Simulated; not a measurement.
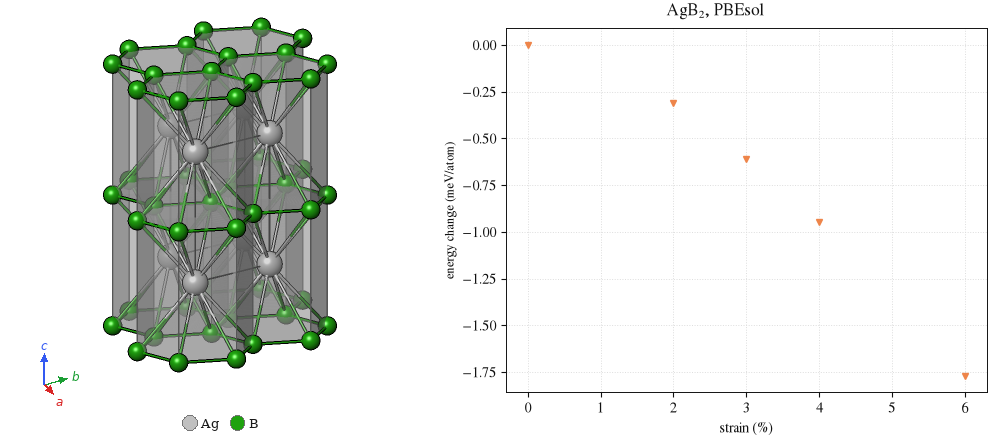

Plotted: energy change against strain for AgB₂, space group P6/mmm (No. 191). The cell is drawn beside the plot.

Cell as given: a = 3.006 Å, b = 3.006 Å, c = 3.948 Å, α = 90.00°, β = 90.00°, γ = 120.00°; 3 atoms.

How it was computed, with an electronic-structure code: energy, stress and cell of a relaxed crystal along a series of strains, atoms and what the cell freedom names relaxed within the symmetry; plane waves with PAW datasets, Γ-centred k mesh; energies extrapolated to zero smearing. Level: PBEsol, no spin polarisation.

- wave cutoff: 420 eV
- k mesh: 18×18×14
- occupations: Gaussian
- smearing width: 0.1 eV
- strain kind: shear ca
- cell freedom: cell held, c moved along a by strain times its height

The point at strain 1 % is left out of the plot. What does the calculation give there?

```
strain (%)  energy change (meV/atom)
         1                     -0.09
```

Note: given cell holds a small stress on this mesh; given cell is unstable to this strain.

Wall-clock times with 3 atoms in the input: PBEsol single point, 7.9 s on one thread of Arm Neoverse V1; PBEsol relaxation (5 runs), 53 to 79 s each on one thread of Arm Neoverse V2. Each time covers all that its run computed. The hosts were shared with other jobs. The program was a development build.
